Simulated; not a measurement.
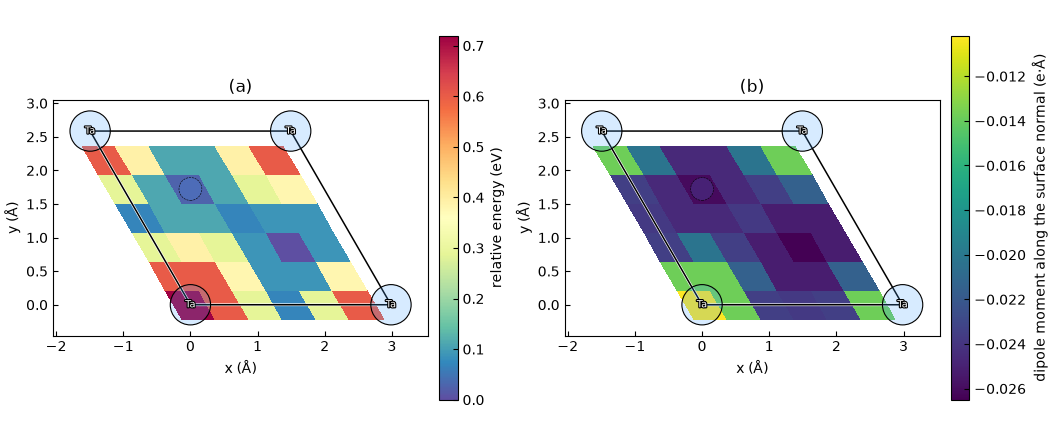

Si on a Ta(111) slab cut from the Fm-3m phase, its upper half relaxed before the scan (3 atoms of substrate and one adsorbate in a 1 × 1 cell). Si is moved over the surface cell; relaxed at each place: the height of the adsorbate's atoms; substrate rigid; the origin of the map has the adsorbate above Ta3. Places are given modulo a cell vector. The map is drawn in real space over the plane of the surface. Grid: 6 × 6 points; 10 points were computed and 26 follow by symmetry. All energies are given in eV relative to the lowest grid point. With one adsorbate in each 1 × 1 cell, its nearest image is 3.0 Å away, so neighbouring adsorbates interact. Level of theory: DFT PBE, scalar-relativistic, plane waves, PAW. Settings: cutoff 420 eV, k-mesh 9×9×1, gaussian smearing 0.1 eV, no spin polarisation.

Panel (a) is the energy and panel (b) the computed dipole moment along the surface normal on the same grid.

In the figure: one coloured cell a grid point, labelled circles for the atoms of the top layer and small ones for the second layer, the outline of one cell of the plane.

Question: How does the dipole moment along the surface normal vary over the map, and what is it at the lowest grid point?

Answer: It runs from −0.03 e·Å at a threefold hollow over a third-layer Ta atom, (4/6, 2/6) of the cell vectors to −0.01 e·Å at the top site over a surface Ta atom, (0/6, 0/6) of the cell vectors. At the lowest grid point, a threefold hollow over a third-layer Ta atom, (4/6, 2/6) of the cell vectors, it is −0.03 e·Å.

PAW datasets: the set soft_1.

Run time: the run behind this (4 atoms in its input) took 4.8 min of wall time on one thread of Intel Xeon Platinum 8259CL (Skylake/Cascade Lake). Launch command: `dft run input.yaml --threads 1 --pin off --max-ram 3072MiB --backend cpu --events-out ev --progress --plain --runs-dir out`. The host was shared, so the time is rough. The program was a development build.
